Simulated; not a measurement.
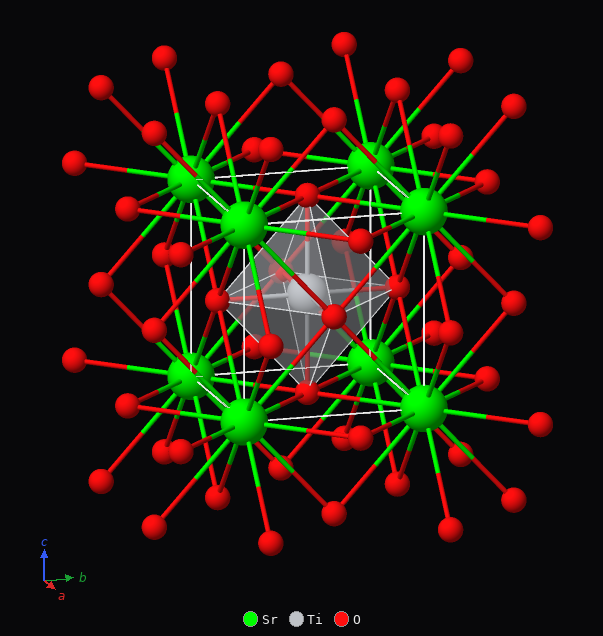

Polyhedral drawing of the structure, looking slightly off an axis. One conventional unit cell is framed, with atoms on its boundary repeated. Some neighbours outside the box are added.

SrTiO₃, space group P4/mmm (No. 123), a = 3.719 Å, b = 3.719 Å, c = 4.039 Å, α = 90.00°, β = 90.00°, γ = 90.00°. Starting structure: a structure listed in the Materials Project. The cell was then strained or its atoms displaced on purpose. It was run through an electronic-structure code as a DFT input.

This one geometry was computed with an electronic-structure code (DFT, plane waves, PAW) at three levels of theory: PBE, HSE06 and r2SCAN. It was relaxed with r2SCAN and then strained.

Question: Which level gives the highest pressure at this volume, and what does that say about its equilibrium volume?

Answer: Highest: PBE (20.4 GPa), which points to the largest equilibrium volume. Lowest, with the smallest volume: HSE06 (14.6 GPa). Levels within 0.5 GPa of each other can't be told apart.

Question: How does the band gap change with the level of theory?

Answer: PBE: a gap of 1.82 eV, indirect; r2SCAN: a gap of 2.22 eV, indirect; HSE06: a gap of 3.32 eV, indirect.

Question: Collect the results in a table.

Answer:
| level | cutoff (eV) | k-mesh of the run's cell | gap (eV) | pressure (GPa) |
| --- | --- | --- | --- | --- |
| PBE | 420 | 6×6×6 | 1.82 | 20.4 |
| HSE06 | 420 | 4×4×4 | 3.32 | 14.6 |
| r2SCAN | 500 | 6×6×6 | 2.22 | 16.6 |

Gaps are taken on the k-mesh, the band path or extra points of each run.

Wall time of the runs with 5 atoms in the input: PBE single point, 1.4 s; r2SCAN single point, 3.9 s; HSE06 single point, 23 s. They ran on 4 threads of Arm Neoverse V1. Launch command: `dft run input.yaml --threads 4 --pin off --max-ram 5529MiB --backend cpu --events-out ev --progress --plain --runs-dir out`. This isn't a like-for-like benchmark. The hosts were shared with other jobs. The program was a development build.
